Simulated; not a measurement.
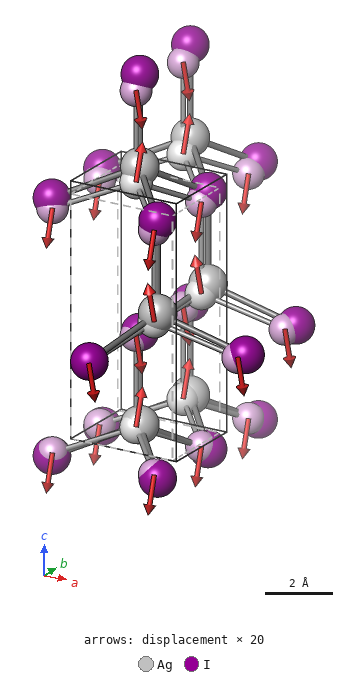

A symmetric starting cell of AgI, drawn pale, and a changed version of it, drawn solid. The red arrows show how the atoms are displaced (without the part that the change of the cell carries along), magnified 20 times. Besides, the cell is strained by +3.8 % along a and +5.3 % across it (volume +15.2 %). The picture is a ball-and-stick view of the cell of the calculation, repeated 1 × 2 × 1 with one cell outlined, seen slightly off an axis.

Computed with DFT PBE, scalar-relativistic, plane waves, PAW. Settings: plane-wave cutoff 420 eV; k-point mesh 9 × 9 × 4; occupations gaussian; smearing width 0.02 eV; no spin polarisation.

Describe the displacements and the computed response.

Atoms are displaced by 0.06 Å relative to the cell. No relaxation follows. The starting cell wasn't computed here and needn't be at equilibrium, so the pressure needn't be due to the change alone. The pressure is −1.5 GPa (not all of it need come from the change, since the unchanged cell can be under pressure at this level too). The principal stresses (compression positive) are −1.2 GPa along c, −1.6 GPa along a, −1.8 GPa along [1 2 0]. The largest forces, 0.15 eV/Å, act on Ag and I. The forces point straight back along the displacements (cosine −0.99). Some distances before and after: Ag–I 2.809 → 2.843 to 2.984 Å. The space group (tolerance 0.01 Å) goes from P6_3mc (No. 186) to Cmc2_1 (No. 36).

Cost: the PBE single point behind this (4 atoms in its input) needed 45 s on one thread (processor not recorded). The program was a development build.
